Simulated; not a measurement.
WO3: several calculations on one system

### Relaxation

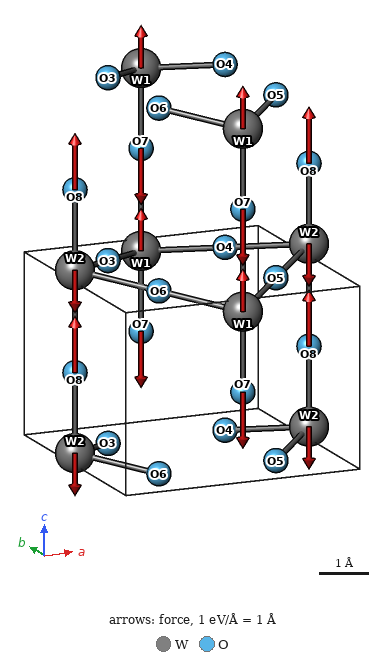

Starting geometry of solid WO$_{3}$ (set up in P4/nmm) with the computed forces as red arrows. The picture is a ball-and-stick view of the cell of the calculation, repeated 1 × 1 × 2 with one cell outlined, seen slightly off an axis.

Case: the database's cell, atoms relaxed.

Computed with an electronic-structure code, DFT PBE+U, scalar-relativistic, plane waves, PAW.

Input
```yaml
crystal:
  lattice:
    - [5.3031, 0.0, 0.0]
    - [0.0, 5.3031, 0.0]
    - [0.0, 0.0, 3.9348]
  atoms:
    - { symbol: W, position: [0.5, 0.0, 0.9336] }
    - { symbol: W, position: [0.0, 0.5, 0.0664] }
    - { symbol: O, position: [0.25, 0.75, 0.0] }
    - { symbol: O, position: [0.75, 0.75, 0.0] }
    - { symbol: O, position: [0.75, 0.25, 0.0] }
    - { symbol: O, position: [0.25, 0.25, 0.0] }
    - { symbol: O, position: [0.5, 0.0, 0.494] }
    - { symbol: O, position: [0.0, 0.5, 0.506] }
basis:
  ecutwfc: 420
kpoints:
  mp_grid: { grid: [6, 6, 8] }
hamiltonian:
  xc: pbe
  hubbard: { sites: [{ species: W, l: d, u_eff: 6.2 }] }
scf:
  occupations: { method: gaussian, width: 0.02 }
output:
  forces: true
  stress: true
  eigenvalues: true
relax:
  adjacent_minimum: "off"
  f_tol: 0.01
  max_steps: 40
```

Launched with:
```bash
dft run input.yaml --threads 2 --pin off --max-ram 5120MiB --backend cpu --events-out ev --progress --plain --runs-dir out
```

### Is this structure relaxed? If not, where do the atoms go?

It isn't relaxed: the largest force vector, on O atoms, is 1.23 eV/Å. The final displacements follow the starting forces only in part (cosine between the two patterns 0.78). The largest moves, 0.032 Å, are those of O7 and O8. O8 goes along +c. By element the largest moves are O 0.032 Å, W 0.001 Å. The lattice vectors keep their values. Among the contacts that change: W1–O7 1.730 → 1.762 Å, W1–O7 (another image) 2.205 → 2.173 Å. The space group stays P4/nmm (No. 129). Over 4 accepted moves (5 points after the start) the energy falls by 38.2 meV per cell of the calculation. The largest force component goes from 1.2 to 0.00018 eV/Å. 1 step only repeated the SCF at the same geometry. The run took 30 s on 2 threads of Arm Neoverse V2, with other jobs on the host, peak memory 0.59 GiB.

### Relaxation

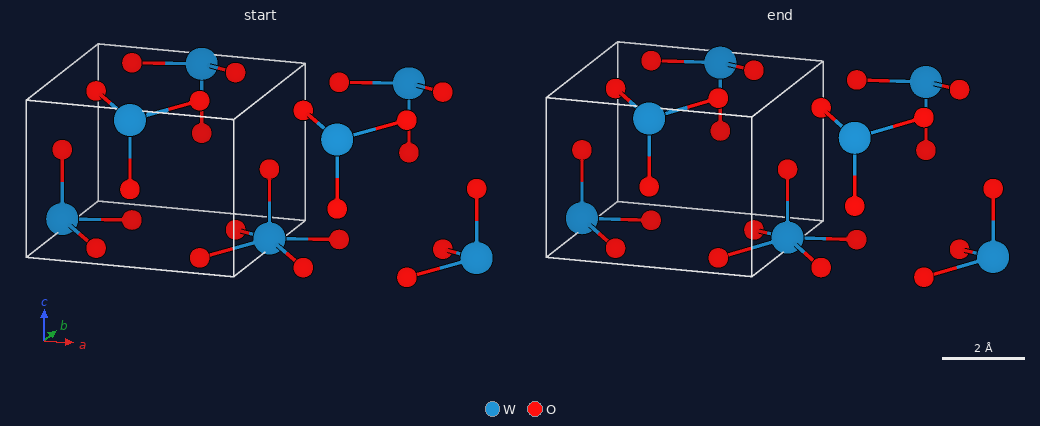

The structure of solid WO₃ (set up in P4/nmm) before (left) and after (right) a relaxation, at one scale.

Style: ball-and-stick. Shown: the cell of the calculation, repeated 2 × 1 × 1 with one cell outlined, slightly off an axis.

Case: volume × 1.03, shape and atoms relaxed.

Theory: DFT PBE+U, scalar-relativistic, plane waves, PAW.

The input:
```yaml
crystal:
  lattice:
    - [5.4073439839, 0.0, 0.0]
    - [0.0, 5.4073439839, 0.0]
    - [0.0, 0.0, 4.0264036087]
  atoms:
    - { symbol: W, position: [0.5, 0.0, 0.935437927] }
    - { symbol: W, position: [0.0, 0.5, 0.064562073] }
    - { symbol: O, position: [0.25, 0.75, 0.0] }
    - { symbol: O, position: [0.75, 0.75, 0.0] }
    - { symbol: O, position: [0.75, 0.25, 0.0] }
    - { symbol: O, position: [0.25, 0.25, 0.0] }
    - { symbol: O, position: [0.5, 0.0, 0.4938510708] }
    - { symbol: O, position: [0.0, 0.5, 0.5061489292] }
basis:
  ecutwfc: 420
kpoints:
  mp_grid: { grid: [6, 6, 8] }
hamiltonian:
  xc: pbe
  hubbard: { sites: [{ species: W, l: d, u_eff: 6.2 }] }
scf:
  occupations: { method: gaussian, width: 0.02 }
output:
  forces: true
  stress: true
  eigenvalues: true
relax:
  adjacent_minimum: "off"
  f_tol: 0.01
  max_steps: 30
  cell: { stress_tol: 0.1, fix: [volume] }
```

Run as
```bash
dft run input.yaml --threads 2 --pin off --max-ram 5120MiB --backend cpu --events-out ev --progress --plain --runs-dir out
```

### Summarise the run.

The energy falls by 4.2 meV per atom in 5 accepted moves (7 points after the start). The largest force component goes from 0.68 to 0.00079 eV/Å. The pressure goes from −6.15 to −2.85 GPa. At 2 points the geometry stayed and the basis and grid were re-selected for the new cell (energy shift of 0.1 meV per atom at most each time). The largest moves relative to the cell, 0.034 Å, are those of O7 and O8. O8 goes along −c. By element the largest moves are O 0.034 Å, W 0.022 Å. The drawn cell changes at constant volume: a = b 5.407 → 5.365 Å (−0.8 %), c 4.026 → 4.090 Å (+1.6 %). Among the contacts that change: W1–O7 2.248 → 2.340 Å, W1–O7 (another image) 1.778 → 1.750 Å, W1–O3 1.929 → 1.918 Å. The space group stays P4/nmm (No. 129).

### A change

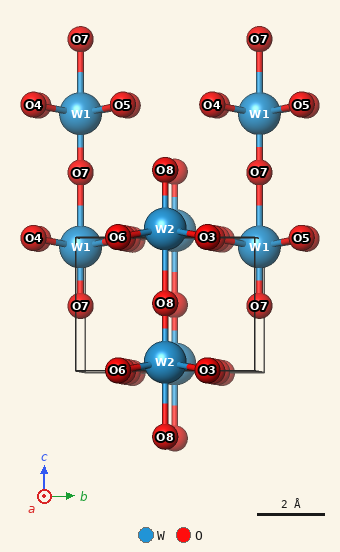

Reference structure: a crystal of WO3 (set up in P4/nmm). A ball-and-stick model of the cell of the calculation, repeated 1 × 1 × 2 with one cell outlined, seen from a free direction.

The calculation used an electronic-structure code, DFT PBE+U, scalar-relativistic, plane waves, PAW. Settings: plane-wave cutoff 420 eV; k-point mesh 6 × 6 × 8; occupations gaussian; smearing width 0.02 eV; U W 6.2 eV; no spin polarisation.

Now this is done to it. The volume is changed by −6.0 %. The cell's shape and the atoms are relaxed at that volume.

Input
```yaml
crystal:
  lattice:
    - [5.2689738918, 0.0, 0.0]
    - [0.0, 5.2689738918, 0.0]
    - [0.0, 0.0, 3.8701147112]
  atoms:
    - { symbol: W, position: [0.5, 0.0, 0.9382614024] }
    - { symbol: W, position: [0.0, 0.5, 0.0617385976] }
    - { symbol: O, position: [0.25, 0.75, 0.0] }
    - { symbol: O, position: [0.75, 0.75, 0.0] }
    - { symbol: O, position: [0.75, 0.25, 0.0] }
    - { symbol: O, position: [0.25, 0.25, 0.0] }
    - { symbol: O, position: [0.5, 0.0, 0.4866553554] }
    - { symbol: O, position: [0.0, 0.5, 0.5133446446] }
basis:
  ecutwfc: 420
kpoints:
  mp_grid: { grid: [6, 6, 8] }
hamiltonian:
  xc: pbe
  hubbard: { sites: [{ species: W, l: d, u_eff: 6.2 }] }
scf:
  occupations: { method: gaussian, width: 0.02 }
output:
  forces: true
  stress: true
  eigenvalues: true
relax:
  adjacent_minimum: "off"
  f_tol: 0.01
  max_steps: 30
  cell: { stress_tol: 0.1, fix: [volume] }
```

Command:
```bash
dft run input.yaml --threads 2 --pin off --max-ram 5120MiB --backend cpu --events-out ev --progress --plain --runs-dir out
```

> What does the calculation give for the changed structure?

Energy change: +28.0 meV per atom. The pressure goes from 0.0 to 11.6 GPa. The drawn cell changes as follows: a = b 5.354 → 5.282 Å (−1.3 %), c 3.987 → 3.851 Å (−3.4 %); the volume changes by −6.0 %. The largest moves relative to the cell, 0.053 Å, are those of O7 and O8. O7 goes along −c. By element the largest moves are O 0.053 Å, W 0.012 Å. Near-neighbour distances before and after: O–W 2.226 → 2.085 Å, O–W 1.910 → 1.882 Å, O–W 1.761 → 1.766 Å. The space group stays P4/nmm (No. 129).

The changed structure in the same view:

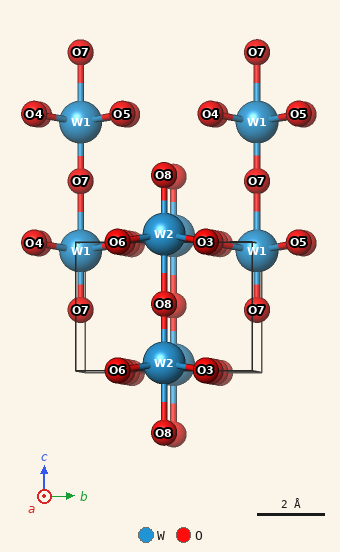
